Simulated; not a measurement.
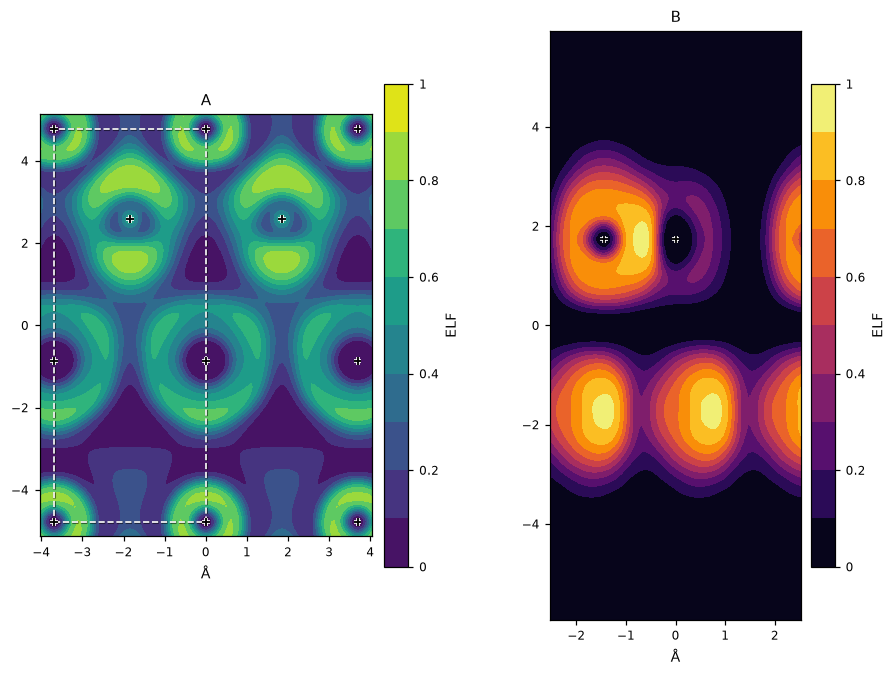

The ELF of 2 systems, each on a plane through atoms (crosses mark nuclei in the plane).

Theory: DFT PBE+D3(BJ), scalar-relativistic, plane waves, PAW.

System 1: BN (slab), the (11̄0) plane of the calculation cell, a cut from vacuum to vacuum. 

```
CELL_PARAMETERS angstrom
2.50875 0.00144 0.00000
1.25312 2.17337 0.00000
0.00000 0.00000 32.60000
ATOMIC_POSITIONS crystal
B 0.49998 0.49998 0.44694
N 0.83345 0.83305 0.44691
B 0.00002 0.50002 0.55306
N 0.66655 0.16695 0.55309
```

System 2: ZrSiTe, the (010) plane of the conventional cell. Space group P4/nmm; not relaxed (largest force 1.1 eV/Å); computed pressure about −3 GPa in this cell.

```cif
data_structure
_symmetry_space_group_name_H-M 'P 1'
_symmetry_Int_Tables_number 1
_cell_length_a 3.6900
_cell_length_b 3.6900
_cell_length_c 9.5600
_cell_angle_alpha 90.000
_cell_angle_beta 90.000
_cell_angle_gamma 90.000
_cell_volume 130.17
loop_
_atom_site_label
_atom_site_type_symbol
_atom_site_fract_x
_atom_site_fract_y
_atom_site_fract_z
_atom_site_occupancy
Zr1 Zr 0.00000 0.50000 0.23000 1
Zr2 Zr 0.50000 0.00000 0.77000 1
Si1 Si 0.00000 0.00000 0.00000 1
Si2 Si 0.50000 0.50000 0.00000 1
Te1 Te 0.00000 0.50000 0.64000 1
Te2 Te 0.50000 0.00000 0.36000 1
```

Match each panel to its system.

Answer. Panel A is system 2, ZrSiTe: the plane holds Zr, Si and Te. Zr–Si (2.87 Å): the ELF peaks at about 0.80 in the valence shell of Si, 1.0 Å from its nucleus, and is about 0.40 at the midpoint. Panel B is system 1, BN: the plane holds B and N. B–N (1.45 Å): the ELF peaks at about 0.95 between the atoms: a polar covalent bond.

Wall times: PBE+D3(BJ) single point (6 atoms), 27 s on one thread of Intel Xeon Platinum 8259CL (Skylake/Cascade Lake); PBE+D3(BJ) relaxation (4 atoms), 99 s on one thread (processor not recorded). Launch command of the longer: `dft run input.yaml --threads 1 --pin off --max-ram 3072MiB --backend cpu --events-out ev --progress --plain --runs-dir out`. This isn't a like-for-like benchmark. Some hosts were shared, and the program was a development build.
